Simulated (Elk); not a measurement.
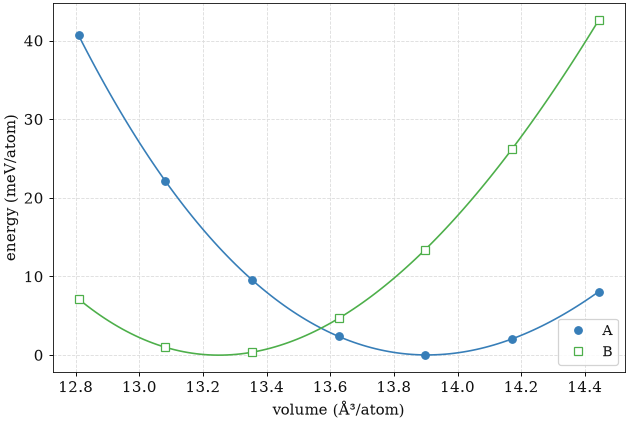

The figure compares two calculations of the energy against volume, each curve from its own zero. The first is for BAs, space group F-43m (No. 216).

The cell holds 2 atoms.

Computed with Elk 11.2.3 (patched build): all-electron LAPW DFT, no spin polarisation; energies at scaled volumes of the given cell, shape and fractions fixed, counted from the fit's minimum, third-order Birch-Murnaghan fit. Level: PBE.

```csv
setting,value
k mesh,10×10×10
occupations,Fermi–Dirac
smearing width,0.05 eV
potentials,APW+lo converged
program settings,rgkmax 10
```

In the second, the level changes from PBE to LDA.

### Which of A and B is the second calculation, and what did the change do?

B. The equilibrium volume falls from 13.90 to 13.25 Å³/atom (−4.7 %) and the bulk modulus rises from 131 to 147 GPa (+12 %). As usual, the local density approximation binds more tightly than this gradient-corrected functional.

V0 and the bulk modulus come from third-order Birch–Murnaghan fits.

Wall time of the runs with 2 atoms in the input: LDA equation of state, 14 min on 4 threads of Arm Neoverse V2; PBE single point, 19 min on 4 threads of Arm Neoverse V1. Launch command: `OMP_NUM_THREADS=4 elk`. This isn't a like-for-like benchmark. The hosts were shared, so the times are rough.
